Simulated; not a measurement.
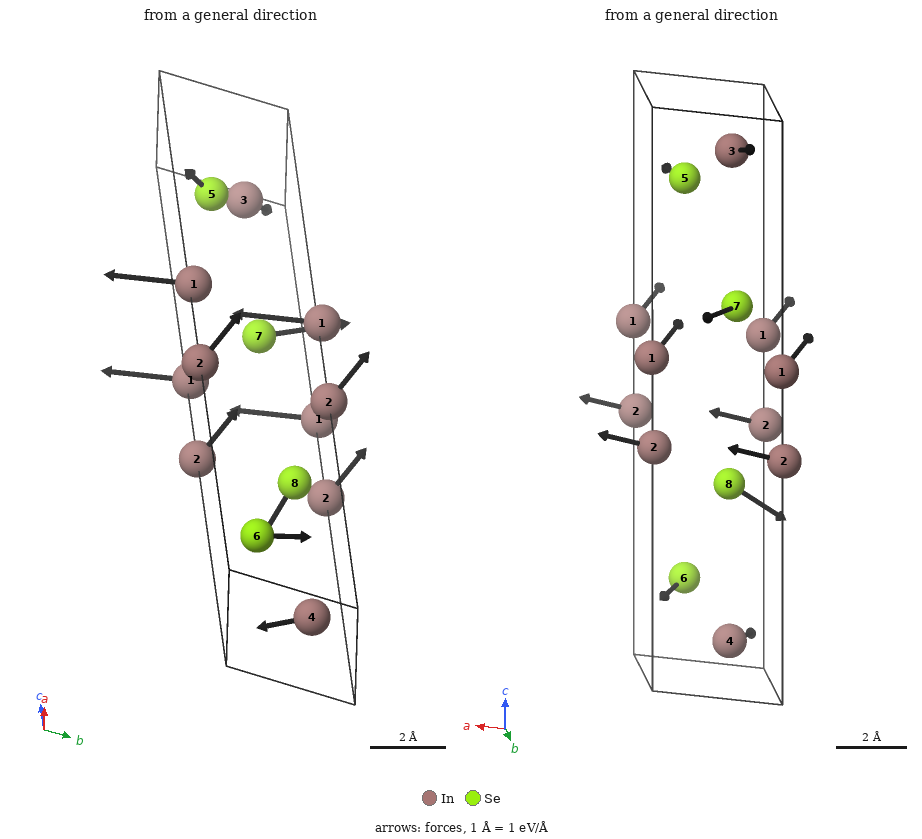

This spheres-only model is shown from two general directions. Atoms at the boundary of the simulation cell (the box) are drawn once for each face, edge or corner they touch. The arrows are the computed forces on the atoms.

System: InSe. Run with DFT r2SCAN, scalar-relativistic, plane waves, PAW and these settings: plane-wave cutoff 500 eV, a 6×6×2 k-point grid, Gaussian smearing of 0.05 eV, no spin polarisation.

> Do the forces show a relaxed structure?

No. The atoms still feel forces of up to about 2.1 eV/Å, far above a usual threshold of 0.01 to 0.03 eV/Å.

> How large is the mean force on each element?

Mean magnitudes: about In 1.3 eV/Å, Se 1.4 eV/Å.

The structure comes from a structure listed in the Materials Project. The cell was then strained or its atoms displaced on purpose. It was run through an electronic-structure code as a DFT input.

Time and hardware: the r2SCAN single point behind this (8 atoms in its input) needed 57 s of wall time on 2 threads of Arm Neoverse V2, with a peak memory of 1.2 GiB. The host was shared, so the time is rough. The program was a development build.
